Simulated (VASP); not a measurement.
System: chalcopyrite-type CdGeAs2, space group I-42d, 8 atoms in the primitive cell.

Space group I-42d (No. 122). a = 5.978 Å, b = 5.978 Å, c = 11.329 Å, α = 90.00°, β = 90.00°, γ = 90.00°
```json
{"atom": "Cd", "site": "4b", "symmetry": "-4..", "x": "0.5000", "y": "0.5000", "z": "0.0000"}
{"atom": "As", "site": "8d", "symmetry": ".2.", "x": "0.7500", "y": "0.7212", "z": "0.3750"}
{"atom": "Ge", "site": "4a", "symmetry": "-4..", "x": "0.0000", "y": "0.5000", "z": "0.2500"}
```

VASP 6.6.1; TB-mBJ, VASP PAW PBE potentials, release 64 (Cd, As, Ge_d), no spin polarisation, no spin-orbit coupling, 6×6×6 k mesh, 520 eV cutoff.

What does the calculation give for the electronic structure? The path is Γ–X–Y–Σ–Γ–Z–Σ1–N–P–Y1–Z|X–P.

A semiconductor. The gap along this path is 0.54 eV and direct: both edges lie at Γ. The top valence level at Γ is a single band, not degenerate (spin aside). The next level lies only 0.20 eV lower. The top valence band spans 1.0 eV and the lowest conduction band 1.6 eV. The direct gaps are 1.78 eV at X, 2.36 eV at Y1 and 2.29 eV at Σ1.

The PAW data sets were made with another functional. Spin-orbit coupling is left out, which matters for As and Ge. This is a model potential built to give gaps, with no total energy. The cell is a database's computed one. In reduced coordinates of the cell that was run, X is (0, 0, 0.5), Y is (−0.139, 0.139, 0.5), Σ is (−0.32, 0.32, 0.32), Z is (0.5, 0.5, −0.5), Σ1 is (0.32, 0.68, −0.32), N is (0, 0.5, 0), P is (0.25, 0.25, 0.25) and Y1 is (0.5, 0.5, −0.139).

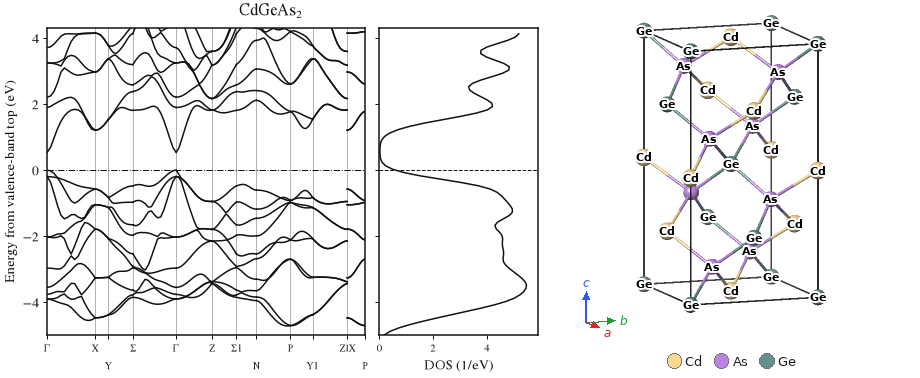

Band structure and density of states, beside the structure. Energies are counted from the top of the valence band. The DOS curve is built from the levels of the k mesh with Gaussians 0.55 eV wide, which also blur the band edges; ripples of that width can come from the mesh.

Timing: the TB-mBJ band structure behind this (8 atoms in its input) needed 13 min of wall time on 2 MPI ranks of Intel Xeon 6975P-C (Granite Rapids). Command: `mpirun -np 2 vasp_std > vasp.out`. The host was shared with other jobs, which can slow a run.
